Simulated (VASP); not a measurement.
# Energy of BeS along an even scaling of the cell

System: BeS (2 atoms in the cell).
Method: Kohn-Sham DFT of a periodic cell, PBEsol, VASP PAW PBE potentials, recommended, no spin polarisation (VASP 6.6.1).

The 7 runs differ only in the geometry, by an even scaling of the cell at fixed fractional positions. The structure derives from an entry of the Crystallography Open Database.

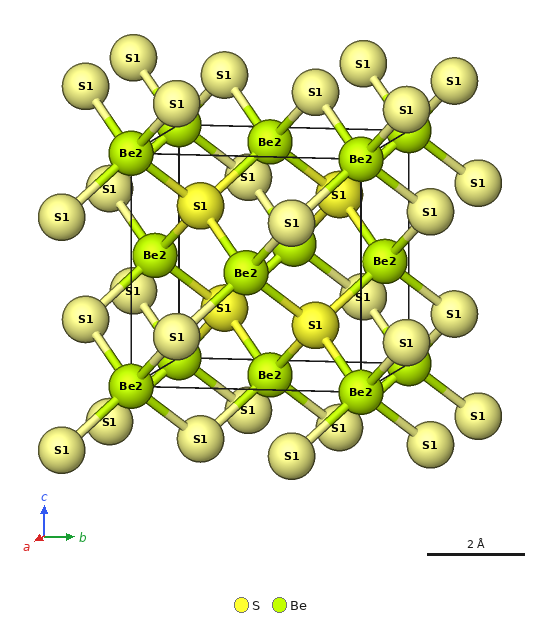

Figure 1. The structure of run 4 (ball-and-stick view of the cell 4 times as large as that of the calculation, set on its symmetry axes, seen slightly off an axis; neighbours outside the cell are drawn fainter; atoms are numbered from 1 in the order of the input).

## INCAR of run 4
```
SYSTEM = BeS
PREC = Accurate ; ENCUT = 520
EDIFF = 1E-7 ; ISMEAR = -1
SIGMA = 0.05 ; LREAL = .False.
LASPH = .True. ; NELM = 100
ALGO = Normal ; ISIF = 2
LWAVE = .False. ; LCHARG = .True.
GGA = PS ; LELF = .True.
LVHAR = .True. ; NBANDS = 11
```

## KPOINTS of run 4
```
regular mesh
0
Gamma
  9 9 9
  0 0 0
```

## POSCAR of run 4
```
BeS
1.0
    0.0000000000      2.4250000000      2.4250000000
    2.4250000000      0.0000000000      2.4250000000
    2.4250000000      2.4250000000      0.0000000000
S Be
1 1
Direct
    0.7500000000      0.7500000000      0.7500000000
    0.0000000000      0.0000000000      0.0000000000
```

Command:
```bash
cat potpaw_PBE.64/S/POTCAR potpaw_PBE.64/Be/POTCAR > POTCAR
mpirun -np 1 vasp_std > vasp.out
```

Run 2 has the same physical settings and fractional positions; its lattice vectors (Å) are:
```
   0.000000    2.392226    2.392226
   2.392226    0.000000    2.392226
   2.392226    2.392226    0.000000
```

## Results, with one run withheld

| run | volume per atom (Å³) | free energy per atom, from the lowest run given (meV) | pressure (GPa) | gap on the mesh (eV) |
| --- | --- | --- | --- | --- |
| 1 | 13.405 | 14.01 | 6.03 | 2.88 |
| 2 | 13.690 | ? | ? | ? |
| 3 | 13.975 | 0.82 | 1.43 | 2.98 |
| 4 | 14.261 | 0.00 | −0.56 | 3.03 |
| 5 | 14.546 | 2.56 | −2.37 | 3.07 |
| 6 | 14.831 | 8.19 | −4.01 | 3.11 |
| 7 | 15.116 | 16.62 | −5.51 | 3.14 |

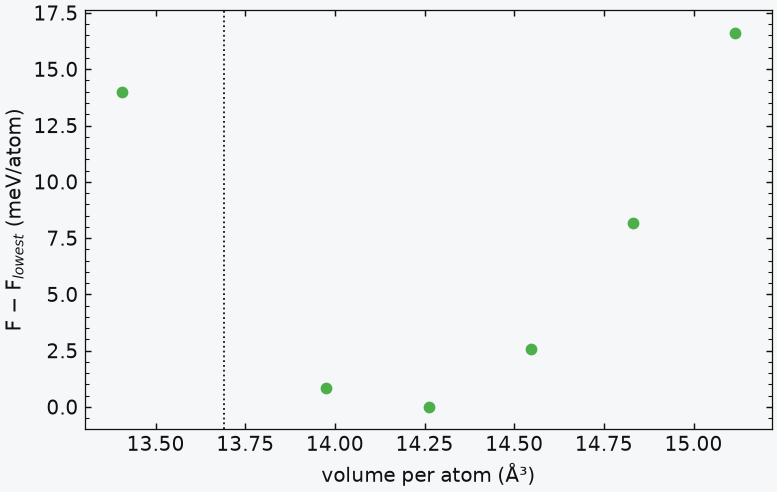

Figure 2. Free energy per atom of the runs given; the dotted line marks run 2.

What should run 2 give?

A cubic polynomial in V^(−2/3) (the Birch–Murnaghan form), fitted to the 6 runs given, misses them by under 0.01 meV per atom. With x = V^(−2/3) − 0.16944 Å⁻², it reads F = 0.36705 − 811.62 x + 3.3226e+05 x² − 2.3784e+05 x³ (meV per atom). At run 2 it gives 5.37 meV per atom, and the run itself gives 5.37. The slope of the fit gives a pressure −dF/dV of 3.67 GPa there, and the run prints 3.62 GPa. The two needn't agree exactly: the fit is approximate, and the printed stress carries an error of its own. The fit has its minimum at 14.184 Å³ per atom, where V d²F/dV² gives 96.9 GPa: the bulk modulus at this level, since symmetry fixes the shape and the positions. The gap on the mesh goes, without turning, from 2.88 eV in run 1 to 3.14 eV in run 7; run 2 has 2.93 eV. These are gaps of this functional on this mesh, which can miss the band edges; they aren't the measured gap.

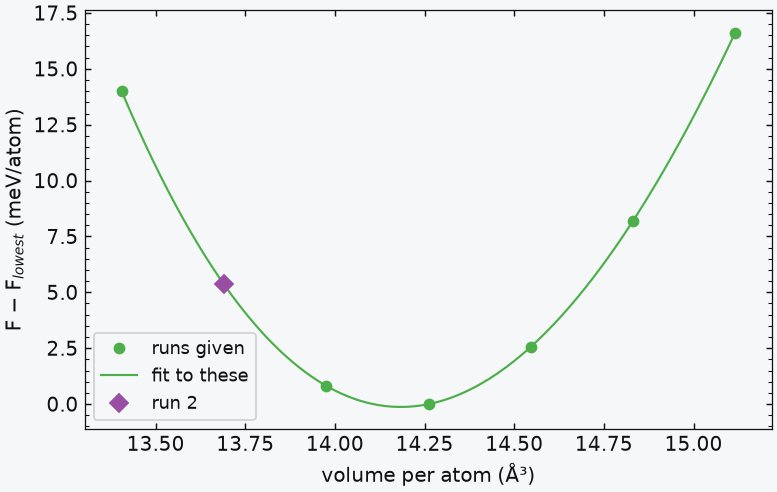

Figure 3. The fit and the withheld run.

## OSZICAR and lines of OUTCAR (run 2)
```
N       E                     dE             d eps       ncg     rms          rms(c)
DAV:   1     0.184815556653E+02    0.18482E+02   -0.38495E+03   770   0.625E+02
DAV:   2    -0.969845399985E+01   -0.28180E+02   -0.26826E+02  1048   0.115E+02
DAV:   3    -0.107560035612E+02   -0.10575E+01   -0.10555E+01  1002   0.220E+01
DAV:   4    -0.107616049004E+02   -0.56013E-02   -0.56003E-02   927   0.190E+00
DAV:   5    -0.107616491486E+02   -0.44248E-04   -0.44247E-04  1043   0.167E-01    0.567E+00
DAV:   6    -0.106083072001E+02    0.15334E+00   -0.10887E-01   893   0.157E+00    0.373E+00
DAV:   7    -0.105530059157E+02    0.55301E-01   -0.12591E-01   949   0.178E+00    0.777E-01
DAV:   8    -0.105532925559E+02   -0.28664E-03   -0.58260E-03   959   0.429E-01    0.154E-01
DAV:   9    -0.105533332538E+02   -0.40698E-04   -0.31635E-04   937   0.117E-01    0.540E-02
DAV:  10    -0.105533351663E+02   -0.19126E-05   -0.31813E-05  1011   0.268E-02    0.124E-02
DAV:  11    -0.105533396571E+02   -0.44908E-05   -0.70700E-06   875   0.163E-02    0.620E-03
DAV:  12    -0.105533397767E+02   -0.11959E-06   -0.11865E-07   983   0.248E-03    0.224E-03
DAV:  13    -0.105533398636E+02   -0.86931E-07   -0.40352E-08   527   0.104E-03
   1 F= -.10553340E+02 E0= -.10553340E+02  d E =-.410007E-10
[... from OUTCAR:]
  free energy    TOTEN  =       -10.55333986 eV
  energy without entropy =      -10.55333986  energy(sigma->0) =      -10.55333986
 E-fermi :   5.5469     XC(G=0): -10.0686     alpha+bet :-12.1234
  free  energy   TOTEN  =       -10.5533398636 eV
  energy  without entropy=      -10.5533398636  energy(sigma->0) =      -10.55333986
```

Wall-clock times with 2 atoms in the input: PBEsol single point, 11 s; PBEsol equation of state (5 runs), 12 to 13 s each. They ran on one MPI rank of Intel Xeon Platinum 8259CL (Skylake/Cascade Lake). The times give a sense of scale, and aren't a controlled comparison. The hosts were shared with other jobs, which can slow a run.
